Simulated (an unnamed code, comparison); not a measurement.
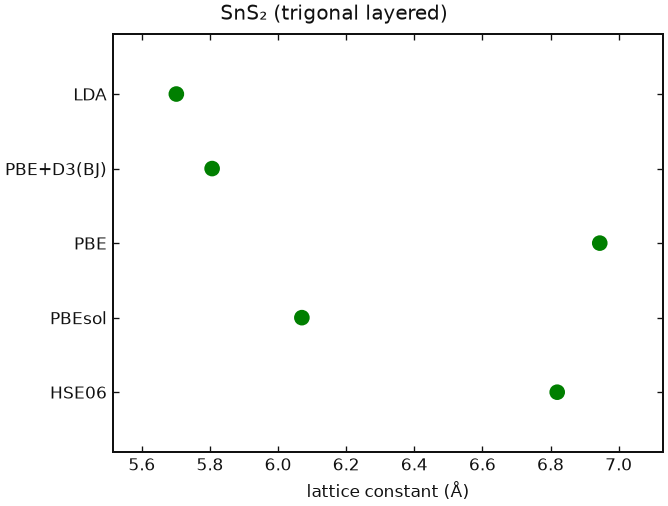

The plot gives the lattice constant c (P-3m1, standard setting, hexagonal axes) of SnS₂ (trigonal layered), space group P-3m1 (No. 164) by several levels of theory; the measured value is left out.

Calculation (unnamed code): density functional and related methods for the ideal system with static nuclei, beside a published experiment.

- measurement pressure: 0.0001 GPa

The measurement: single-crystal XRD; single crystal, literature data.

Settings: LDA: 420 eV, k mesh 9×9×6, own relaxed cell; PBE+D3(BJ): 420 eV, k mesh 9×9×6, own relaxed cell; PBE: 420 eV, k mesh 9×9×6, own relaxed cell; PBEsol: 420 eV, k mesh 12×12×6, own relaxed cell; HSE06: 420 eV, k mesh 6×6×4, own relaxed cell.

**What does the experiment give, and which level comes nearest?**

The measured value is 5.8934 ± 0.0011 Å. Nearest: PBE+D3(BJ). From nearest to farthest: PBE+D3(BJ) 5.806 (−1.5 %); PBEsol 6.070 (+3.0 %); LDA 5.701 (−3.3 %); HSE06 6.820 (+16 %); PBE 6.945 (+18 %) (values in Å). The measurement lies within the span of the levels: LDA falls short and PBE overshoots, the usual pattern of over- and underbinding; PBE lacks the dispersion attraction, which the corrected levels supply.

Caveats: measured value quoted from an earlier experiment; about the measurement and the calculation: same layer-stacking lattice constant of the same 2T phase; measured at ambient conditions, computed for static nuclei; runs made as convergence tests (coarser mesh, lower cutoff, thinner slab) are left out here.

Notes kept with the whole set of runs made for this paper; some concern runs or levels that aren't shown here:
- Warning in the output of PBE+D3(BJ), cutoff lowered to 240 eV probe on 6×6×4, PBE+D3(BJ), cutoff lowered to 240 eV relax on 9×9×6, PBE+D3(BJ), cutoff lowered to 240 eV tight on 9×9×6: Warning: basis.ecutwfc = 240 eV is below the records' recommended 420 eV, and the density's cutoff is lower with it unless basis.ecutrho_ratio is high enough to keep the records' density cutoff: compare with a run at a higher cutoff
- The levels marked 'coarse k mesh' or 'cutoff lowered' are unconverged on purpose, to show what the saving costs.
- The runs used are flagged as follows: the cutoff lies below the one recommended for the datasets (PBE+D3(BJ), cutoff lowered to 240 eV probe on 6×6×4, PBE+D3(BJ), cutoff lowered to 240 eV relax on 9×9×6, PBE+D3(BJ), cutoff lowered to 240 eV tight on 9×9×6).
- A check of the database entry that serves as start cell says: differs from other determinations; not checked by hand. It is no reference to that extent; relaxed levels don't depend on it.
- No r2SCAN level is shown for this crystal: those runs are withheld from this collection, and values built on them are left out with them.

Run times: 17 of the runs behind this (unnamed code; inputs of 3 atoms) needed 1.3 s to 3.6 min of wall time each (median 19 s), on 1 to 4 threads of various Arm Neoverse and Intel Xeon processors. For example: PBE+D3(BJ) single point (2 runs), 1.3 to 1.9 s each on one thread; PBEsol single point, 1.7 s on one thread; LDA cell relaxation (2 runs), 10 to 19 s each on 2 threads; PBE+D3(BJ) cell relaxation (5 runs), 8 to 56 s each on one thread; PBE cell relaxation, 31 s on 2 threads; HSE06 cell relaxation (2 runs), 37 s to 3.6 min each on 4 threads. Launch command of the longest: `dft run input.yaml --threads 4 --pin off --max-ram 10240MiB --backend cpu --events-out ev --progress --plain --runs-dir out`. This isn't a like-for-like benchmark. The hosts were shared, and the unnamed code was a development build.
